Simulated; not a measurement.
Consider Zn2InGaO5.

Input file:

```
crystal:
  lattice:
    - [3.3461120018, 0.0, 0.0]
    - [-1.6730560009, 2.8978179974, 0.0]
    - [0.0, 0.0, 22.745469]
  atoms:
    - { symbol: Zn, position: [0.3333333333, 0.6666666667, 0.635433] }
    - { symbol: Zn, position: [0.3333333333, 0.6666666667, 0.864567] }
    - { symbol: Zn, position: [0.6666666667, 0.3333333333, 0.135433] }
    - { symbol: Zn, position: [0.6666666667, 0.3333333333, 0.364567] }
    - { symbol: In, position: [0.0, 0.0, 0.5] }
    - { symbol: In, position: [0.0, 0.0, 0.0] }
    - { symbol: Ga, position: [0.0, 0.0, 0.75] }
    - { symbol: Ga, position: [0.0, 0.0, 0.25] }
    - { symbol: O, position: [0.3333333333, 0.6666666667, 0.548136] }
    - { symbol: O, position: [0.0, 0.0, 0.662203] }
    - { symbol: O, position: [0.3333333333, 0.6666666667, 0.75] }
    - { symbol: O, position: [0.0, 0.0, 0.837797] }
    - { symbol: O, position: [0.3333333333, 0.6666666667, 0.951864] }
    - { symbol: O, position: [0.6666666667, 0.3333333333, 0.048136] }
    - { symbol: O, position: [0.0, 0.0, 0.162203] }
    - { symbol: O, position: [0.6666666667, 0.3333333333, 0.25] }
    - { symbol: O, position: [0.0, 0.0, 0.337797] }
    - { symbol: O, position: [0.6666666667, 0.3333333333, 0.451864] }
kpoints:
  mp_grid: { grid: [7, 7, 1] }
scf:
  occupations: { method: fermi_dirac, width: 0.02 }
hamiltonian:
  xc: pbe
  pseudopotentials: { kind: paw_fr }
output:
  forces: true
  stress: true
  populations: true
  efg:
    quadrupole_moments_barn: { Zn: 0.122, In: 0.772, Ga: 0.107, O: -0.02558 }
    contact_densities: true
  write_density: true
  write_potential: true
  elf: true
  volumetric_format: npy
magnetization:
  noncollinear: true
  spin_orbit: true
```

Launched as:

```sh
dft run input.yaml --threads 1 --pin off --max-ram 2560MiB --backend cpu --events-out ev --progress --plain --runs-dir out
```

Below, planes, directions and counts refer to the conventional cell (a = 3.35 Å, b = 3.35 Å, c = 22.75 Å, α = 90.00°, β = 90.00°, γ = 120.00°).

Space group P6₃/mmc; a structure from a database of computed crystals, not necessarily the ambient phase.

Method: DFT, PBE, plane-wave PAW, default files, with spin-orbit coupling.

Q: What will maps of the valence pseudo-density and electron localisation function show?

A: Ga–O (1.93 Å): the density is about 0.68 e/Å³ at the midpoint; the ELF peaks at about 0.80 in the valence shell of O, 0.6 Å from its nucleus, and is about 0.35 at the midpoint.
Zn–O (1.99 Å): ρ at the midpoint is about 0.58 e/Å³; the ELF peaks at about 0.85 in the valence shell of O, 0.6 Å from its nucleus, and is about 0.25 at the midpoint (no localised pair shows between them).
In–O (2.22 Å): the density is about 0.46 e/Å³ at the midpoint; the ELF peaks at about 0.85 in the valence shell of O, 0.6 Å from its nucleus, and is about 0.15 at the midpoint: no localised pair shows between them.
Ga–O (2.00 Å): ρ at the midpoint is about 0.61 e/Å³; the ELF peaks at about 0.85 in the valence shell of O, 0.6 Å from its nucleus, and is about 0.35 at the midpoint.

Q: Does the calculation give a band gap?

A: It is gapped, with a Kohn–Sham gap of 1.1 eV on the k-point mesh, an upper bound to the gap of this method.

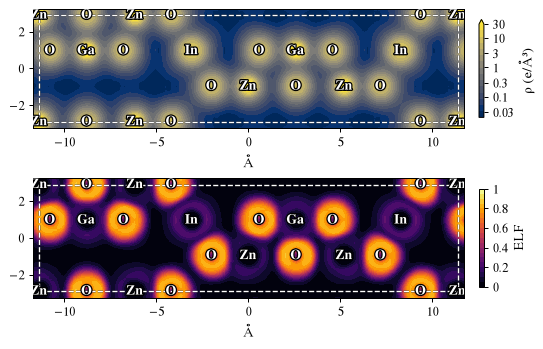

Computed valence pseudo-density and electron localisation function on the (110) plane of the conventional cell, in this order. 

Core electrons are frozen (PAW), and the valence fields are smoothed inside the atomic spheres.

The run behind this (18 atoms in its input) needed 3.3 min (wall time) on one thread of Arm Neoverse V2. The host was shared with other jobs. The program was a development build.
